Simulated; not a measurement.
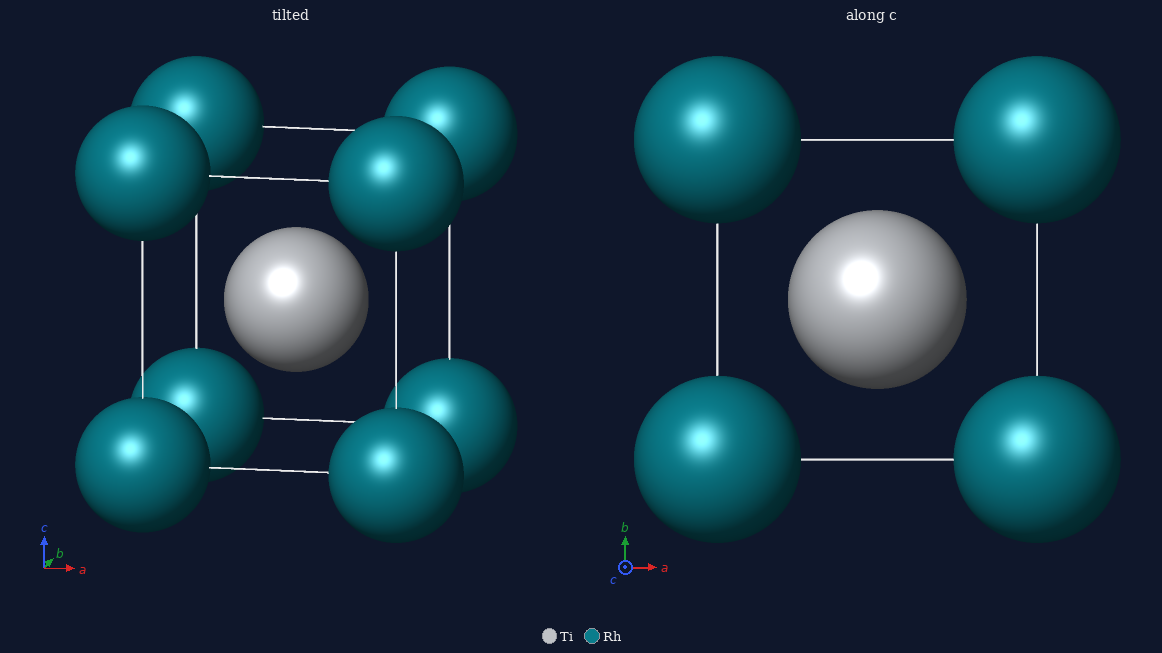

This spheres-only model is shown slightly off an axis and along the c axis. The conventional unit cell is drawn as a box.

TiRh, space group P4/mmm (No. 123), a = 2.966 Å, b = 2.966 Å, c = 3.407 Å, α = 90.00°, β = 90.00°, γ = 90.00°. The cell started as a structure as deposited in the Crystallography Open Database. Earlier steps of the study may have refined or changed the cell and positions. It was the input of a calculation with the program.

This one geometry was computed with an electronic-structure code (DFT, plane waves, PAW) at four levels of theory: PBE, PBE with spin-orbit coupling, PBEsol and r2SCAN.

**Which level gives the highest pressure at this volume, and what does that say about its equilibrium volume?**

Highest: PBE (0.0 GPa) and PBE with spin-orbit coupling (0.0 GPa), which points to the largest equilibrium volume. Lowest, with the smallest volume: PBEsol (-7.3 GPa). Levels within 0.5 GPa of each other can't be told apart.

**How does the band gap change with the level of theory?**

All levels give a metal.

**Collect the results in a table.**

| level | cutoff (eV) | k-mesh of the run's cell | gap (eV) | pressure (GPa) |
| --- | --- | --- | --- | --- |
| PBE | 420 | 14×14×12 | metal | 0.0 |
| PBE with spin-orbit coupling | 420 | 14×14×12 | metal | 0.0 |
| PBEsol | 420 | 14×14×12 | metal | -7.3 |
| r2SCAN | 500 | 14×14×12 | metal | -3.6 |

Gaps are taken on the k-mesh or band path of each run.

Wall times with 2 atoms in the input: PBE single point, 28 s; PBEsol single point, 29 s; r2SCAN single point, 53 s; PBE single point with spin-orbit coupling, 73 s. They ran on one thread of Arm Neoverse V2. Launch command: `dft run input.yaml --threads 1 --pin off --max-ram 2560MiB --backend cpu --events-out ev --progress --plain --runs-dir out`. The times give a sense of scale, and aren't a controlled comparison. The hosts were shared, and the program was a development build.
